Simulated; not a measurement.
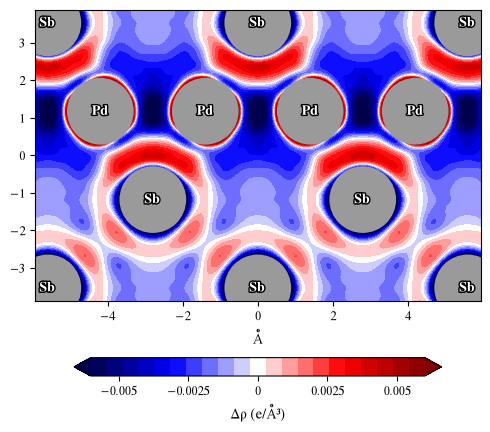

SbPd: difference of two self-consistent densities at the same geometry, ρ(r2SCAN) − ρ(PBE), on the (110) plane of the conventional cell. Grey discs cover the cores, where the PAW densities can't be compared. Cores are masked to 0.9 Å (Sb) and 0.9 Å (Pd).

Space group P6_3/mmc. Spin-orbit coupling, left out here, splits and shifts the levels of such heavy elements, by tenths of an eV up to several eV.

Both runs: unnamed code, scalar-relativistic, plane waves and PAW, same cutoff, k-points and PAW files (made with PBE).

**How does the change of level move the electrons?**

Against PBE, and outside the masked cores, the largest gain lies at the edge of the masked core of Pd, and the largest loss, 0.008 e/Å³, lies 1.3 Å from a palladium nucleus.
- Bader charges are Sb +0.46 and Pd −0.46 e with PBE and Sb +0.42 and Pd −0.42 e with r2SCAN.
- At this volume the pressure is 6 GPa with PBE and 3 GPa with r2SCAN.

Time and hardware: of two timed runs behind this (inputs of 4 atoms), the shorter needed 56 s of wall time and the longer 73 s, on one thread of Arm Neoverse N1. The hosts were shared, and the program was a development build.
